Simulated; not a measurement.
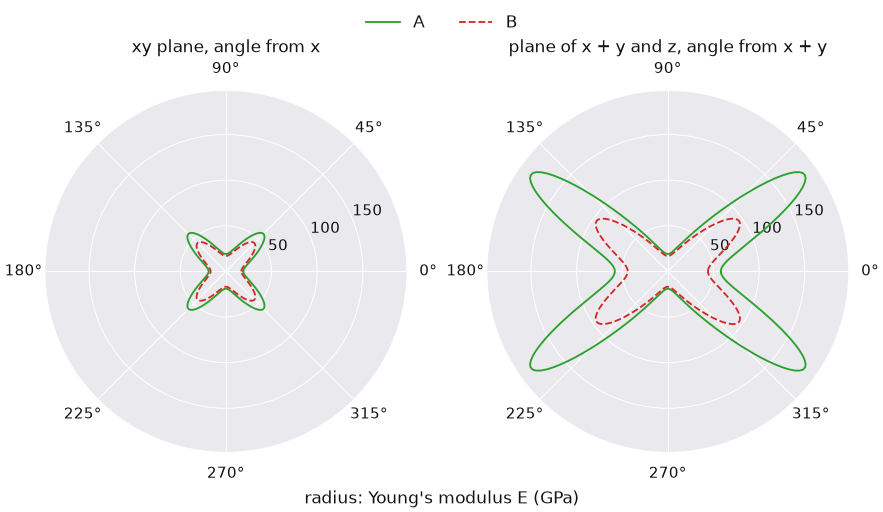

The figure compares two calculations of the directional Young's modulus. The first is for YTl, space group Pm-3m (No. 221).

Structure:
```yaml
crystal:
  lattice:
    - [3.69633, 0.00000, 0.00000]
    - [0.00000, 3.69633, 0.00000]
    - [0.00000, 0.00000, 3.69633]
  atoms:
    - { symbol: Y, position: [0.50000, 0.50000, 0.50000] }
    - { symbol: Tl, position: [0.00000, 0.00000, 0.00000] }
```

Calculation: elastic stress-strain coefficients at zero temperature from small strains of the given cell, Voigt order xx yy zz yz xz xy, Cartesian axes of the cell vectors; plane waves with PAW datasets, Γ-centred k mesh. Level: LDA, no spin polarisation.

- wave cutoff: 420 eV
- k mesh: 12×12×12
- occupations: Fermi–Dirac
- smearing width: 0.15 eV
- ions: relaxed
- strain amplitude: 0.005

In the second, the cell is compressed by 14.2 % in volume, to 21.67 Å³/atom.

Which of A and B is the second calculation, and what did the change do?

A. The bulk modulus rises from 68.6 to 133.0 GPa (+94 %), the shear modulus rises from 18.3 to 30.1 GPa (+64 %), the least Young's modulus over all directions rises from 16.8 to 19.0 GPa (+13 %) and the largest rises from 95.6 to 183.6 GPa (+92 %). The shift of the bulk modulus amounts to a pressure derivative K′ = −d ln K/d ln V of 4.32.

For both, limits of the calculation: metal sensitive to the k mesh.

Timing: of two timed runs behind this (LDA elastic-constant; inputs of 2 atoms), the shorter took 56 s of wall time and the longer 90 s, on one thread of Arm Neoverse V1 or Arm Neoverse V2. Launch command: `dft run input.yaml --threads 1 --pin off --max-ram 3072MiB --backend cpu --events-out ev --progress --plain --runs-dir out`. The hosts were shared, so the times are rough. The program was a development build.
